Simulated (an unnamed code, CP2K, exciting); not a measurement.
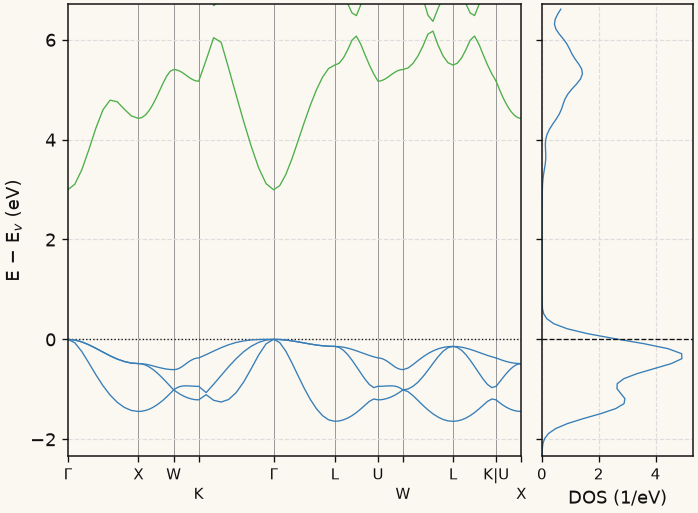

Band structure and density of states. Energies are counted from the top of the valence band. The DOS curve is built from the levels of the k mesh with Gaussians 0.55 eV wide, which also blur the band edges; ripples of that width can come from the mesh.

Q: Which of these calculations gave it?
A. TiSi, space group Cmmm (No. 65), 2 atoms in the primitive cell (a = 2.79 Å, b = 2.79 Å, c = 3.80 Å, α = 90.00°, β = 90.00°, γ = 98.76°); PBEsol
B. antifluorite-type Na₂S, space group Fm-3m (No. 225), 3 atoms in the primitive cell (cubic a = 6.547 Å); r2SCAN
C. antifluorite-type Ir₂P, space group Fm-3m (No. 225), 3 atoms in the primitive cell (cubic a = 5.535 Å); LDA

A: B. A semiconductor. The gap along this path is 3.00 eV and direct: both edges lie at Γ. Three bands meet at the valence-band top at Γ: it is triply degenerate (spin aside). The top valence band spans 0.6 eV and the lowest conduction band 3.2 eV. A face-centred cubic lattice: the path Γ–X–W–K–Γ–L–U–W–L–K|U–X runs through the special points of its Brillouin zone.

Method: r2SCAN, POTENTIAL_UZH S GTH-SCAN-q6, Na GTH-SCAN-q9; TZVP-MOLOPT-SCAN-GTH basis, no spin polarisation, no spin-orbit coupling, 7×7×7 k mesh (CP2K).

The basis of atomic orbitals isn't converged, which shifts gaps and empty levels. LDA, GGA and most meta-GGA functionals understate gaps.

Wall times: PBEsol band structure in the unnamed code (2 atoms), 12 s on one thread of Intel Xeon Platinum 8488C (Sapphire Rapids). The times give a sense of scale. The hosts were shared with other jobs. One program was a development build of the unnamed code.
